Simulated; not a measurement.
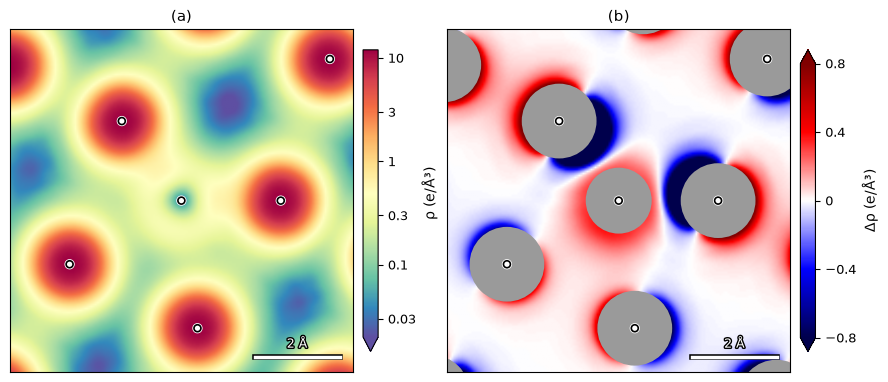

A point defect in PtS, in a 64-site supercell (relaxed): (a) valence pseudo-density and (b) its difference from the perfect crystal, on a plane through the defect site (centre) and two of its neighbours; periodic copies of the defect may show near the edges. Circles mark nuclei; grey discs cover the cores in (b).

Host space group P4_2/mmc; k mesh 1×1×1 (Γ alone, too coarse to place levels well against the band edges), Gaussian smearing of 0.05 eV; spin-polarised. The host cell comes from a database of computed structures, not from a measurement. The defect started at one place with small seeded moments; other sites and spin states weren't tried.

Computed with an electronic-structure code, DFT PBE, scalar-relativistic, plane waves, PAW.

Which defect is it: interstitial H, interstitial Si or a platinum vacancy?

Answer. Interstitial Si: the cell holds an extra atom off the host sites. Counted by group (filled d shells left out), the cell holds 4 valence electrons more than the perfect one, and no moment.

Run times: 2.3 min (neutral defect) and 7 s (perfect supercell), on 8 threads of Intel(R) Xeon(R) Platinum 8488C (Sapphire Rapids), with other jobs on the host.
